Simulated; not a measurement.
A series of calculations on Sc

### A change

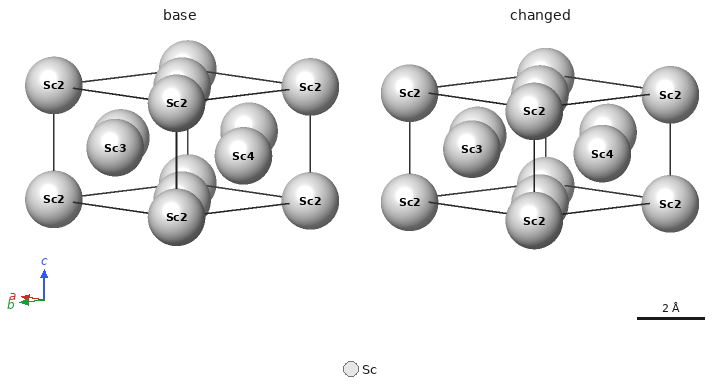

Left: a symmetric starting cell of Sc. Right: the same structure after one change, at the same scale. Style: spheres-only. Shown: the cell of the calculation, from a free direction.

All numbers below come from DFT PBEsol, scalar-relativistic, plane waves, PAW. Settings: plane-wave cutoff 420 eV; k-point mesh 8 × 8 × 12; occupations gaussian; smearing width 0.1 eV; no spin polarisation.

Q: What distinguishes the right structure from the left one?

A: The cell is strained by −4.3 % along c and +1.7 % across it (volume −1.1 %) and atoms are displaced by up to 0.14 Å (root mean square over those that move 0.10 Å) relative to the cell. No relaxation follows. The starting cell wasn't computed here and needn't be at equilibrium, so pressure and forces aren't due to the change alone.

Q: And its effect?

A: The pressure is −2.2 GPa (not all of it need come from the change, since the unchanged cell can be under pressure at this level too). The principal stresses (compression positive) are −0.6 GPa along c and −2.9 GPa across it. The largest force is 0.71 eV/Å, on a Sc atom. The forces mostly point back along the displacements (cosine −0.91). Among the bonded contacts that change: Sc–Sc 3.435 → 3.287 Å, Sc–Sc 3.151 → 3.097 to 3.273 Å, Sc–Sc 3.271 → 3.149 to 3.334 Å. The space group (tolerance 0.01 Å) goes from P4/nmm (No. 129) to P4mm (No. 99).

### A change

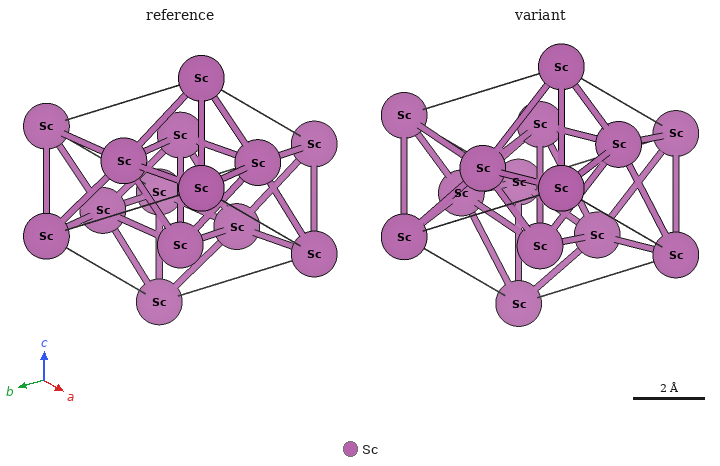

Left: a symmetric starting cell of Sc. Right: the same structure after one change, at the same scale. The picture is a ball-and-stick view of the cell of the calculation, seen from a free direction.

All numbers below come from DFT r2SCAN, scalar-relativistic, plane waves, PAW. (plane-wave cutoff 500 eV; k-point mesh 8 × 8 × 12; occupations gaussian; smearing width 0.1 eV; no spin polarisation)

> What was changed?

The cell is strained by +10.4 % along c and +1.4 % across it (volume +13.7 %) and atoms are displaced by 0.39 Å relative to the cell. No relaxation follows. The starting cell wasn't computed here and needn't be at equilibrium, so pressure and forces aren't due to the change alone.

> What does the change do?

The pressure is −6.2 GPa (not all of it need come from the change, since the unchanged cell can be under pressure at this level too). The principal stresses (compression positive) are −9.5 GPa along c and −4.5 GPa across it. The largest forces, 1.5 eV/Å, act on 2 Sc atoms of the calculation's cell. The forces point straight back along the displacements (cosine −1.00). Some distances before and after: Sc–Sc 3.271 → 3.658 Å, Sc–Sc 3.435 → 3.794 Å, Sc–Sc 3.151 → 3.078 Å. The space group stays P4/nmm (No. 129).

### Distortion

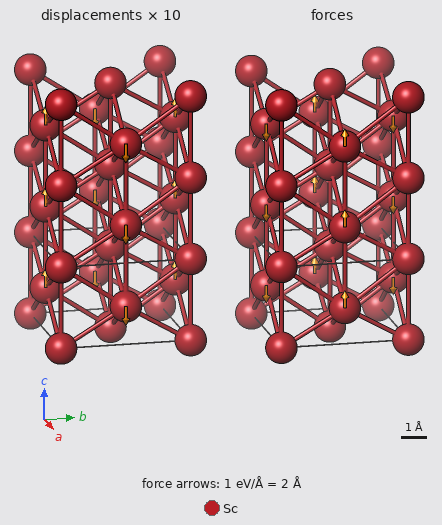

Left: a symmetric starting cell of Sc, with orange arrows for the displacements applied to it (without the part that the change of the cell carries along). Right: the displaced structure with the computed forces. Besides, the cell is strained by −0.6 % along c and −2.1 % across it (volume −4.7 %). Style: ball-and-stick. Shown: the cell of the calculation, repeated 1 × 1 × 3 with one cell outlined, slightly off an axis.

Computed with an electronic-structure code, DFT PBEsol, scalar-relativistic, plane waves, PAW. Set-up: plane-wave cutoff 420 eV; k-point mesh 8 × 8 × 12; occupations gaussian; smearing width 0.1 eV; no spin polarisation.

**How do the forces relate to the distortion?**

Atoms are displaced by 0.08 Å relative to the cell. No relaxation follows. The starting cell wasn't computed here and needn't be at equilibrium, so pressure and forces aren't due to the change alone. The pressure is −0.9 GPa (not all of it need come from the change, since the unchanged cell can be under pressure at this level too). The principal stresses (compression positive) are −1.4 GPa along c and −0.7 GPa across it. The largest forces, 0.38 eV/Å, act on 2 Sc atoms of the calculation's cell. The forces point straight back along the displacements (cosine −1.00). Among the bonded contacts that change: Sc–Sc 3.151 → 3.055 Å, Sc–Sc 3.435 → 3.415 Å, Sc–Sc 3.271 → 3.267 Å. The space group stays P4/nmm (No. 129).

### Distortion

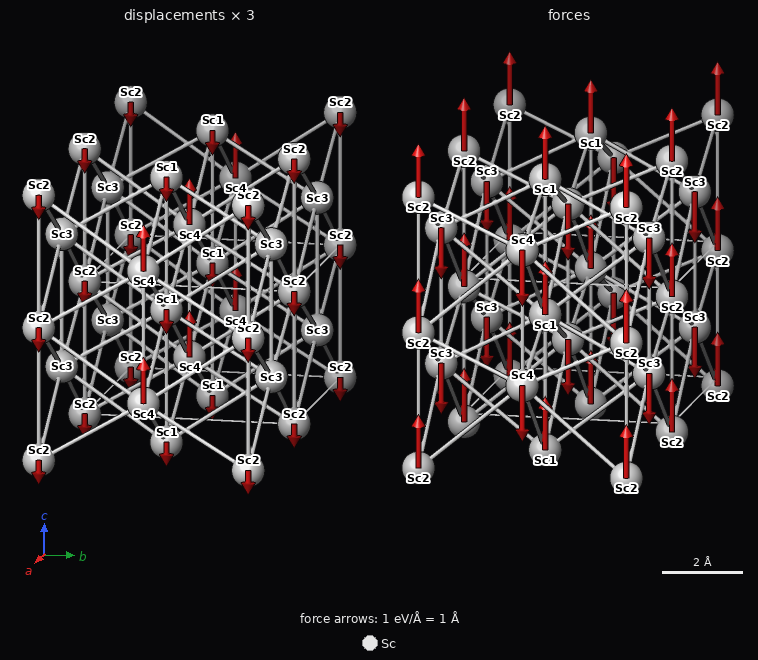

Left: a symmetric starting cell of Sc, with red arrows for the displacements applied to it (without the part that the change of the cell carries along). Right: the displaced structure with the computed forces. Besides, the cell is strained by +2.2 % along c and −0.7 % across it (volume +0.7 %). Style: ball-and-stick. Shown: the cell of the calculation, repeated 2 × 1 × 2 with one cell outlined, slightly off an axis.

All numbers below come from DFT PBEsol, scalar-relativistic, plane waves, PAW. Set-up: plane-wave cutoff 420 eV; k-point mesh 8 × 8 × 10; occupations gaussian; smearing width 0.1 eV; no spin polarisation.

Q: How do the forces relate to the distortion?

A: Atoms are displaced by up to 0.41 Å (root mean square over those that move 0.26 Å) relative to the cell: Sc4 0.41 Å along +c. No relaxation follows. The starting cell wasn't computed here and needn't be at equilibrium, so pressure and forces aren't due to the change alone. The pressure is −2.3 GPa (not all of it need come from the change, since the unchanged cell can be under pressure at this level too). The principal stresses (compression positive) are −3.4 GPa along c and −1.7 GPa across it. The largest force is 1.5 eV/Å, on Sc4, along −c. The forces mostly point back along the displacements (cosine −0.87). Some distances before and after: Sc–Sc 3.151 → 3.032 to 3.518 Å, Sc–Sc 3.271 → 2.965 to 3.423 Å, Sc–Sc 3.435 → 3.512 Å. The space group (tolerance 0.01 Å) goes from P4/nmm (No. 129) to P4mm (No. 99).

Wall-clock times with 4 atoms in the input: PBEsol single point (3 runs), 33 to 38 s each; r2SCAN single point, 1.7 min. They ran on one thread (processor not recorded). Launch command: `dft run input.yaml --threads 1 --pin off --max-ram 1331MiB --backend cpu --events-out ev --progress --plain --runs-dir out`. This isn't a like-for-like benchmark. The program was a development build.
